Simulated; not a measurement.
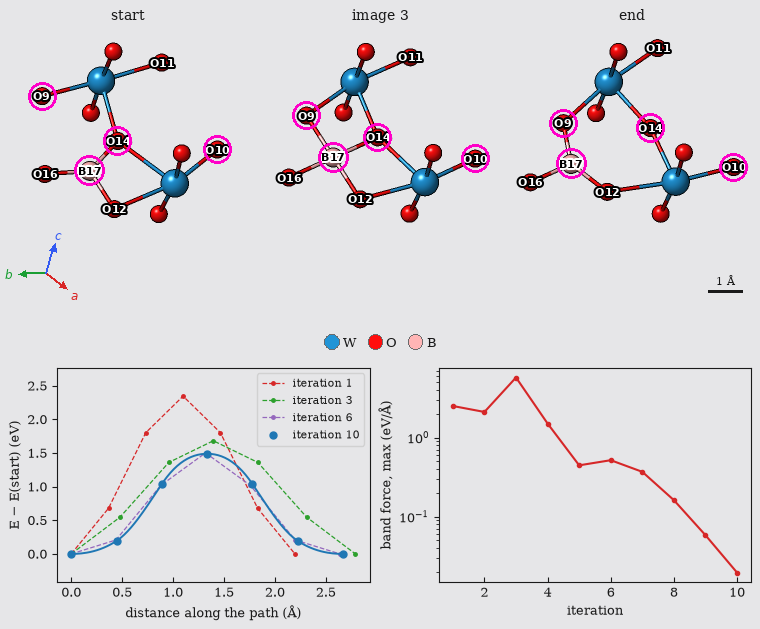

NEB run on a defect cell of composition BW$_{4}$O$_{12}$ (cell charge +1) (17 atoms in the cell). Images are numbered from 0 (start) to 6 (end). The plot follows the band through its iterations. A ball-and-stick model of the atoms within 3.5 Å of the middle of the path, seen from a free direction. The atoms that move most are ringed. Bonds to atoms that aren't drawn are left out.

Method: DFT PBE, scalar-relativistic, plane waves, PAW. Run with plane-wave cutoff 420 eV; k-point mesh 3 × 3 × 3; Gaussian smearing 0.02 eV; 5 movable images; climbing image.

**Did the band converge, and can the barrier be trusted?**

The run is converged, with reservations. The band converged in 10 iterations. The largest component of the band force went from 2.5 to 0.02 eV/Å. The climbing image converged on the top of the path. Its curvatures weren't checked. The first iteration put the highest image at 2.34 eV. The barrier is about 1.49 eV in both directions, with image 3 at the top; the ends have the same energy.

Limits of the set-up: the periodic images lie only 6.6 Å apart, so the values are limited by the cell's size; the cell is charged, on a uniform background, and energies carry no finite-size correction.

Cost: 12 min on 4 threads of Arm Neoverse V1 (shared host), peak memory 2 GiB.
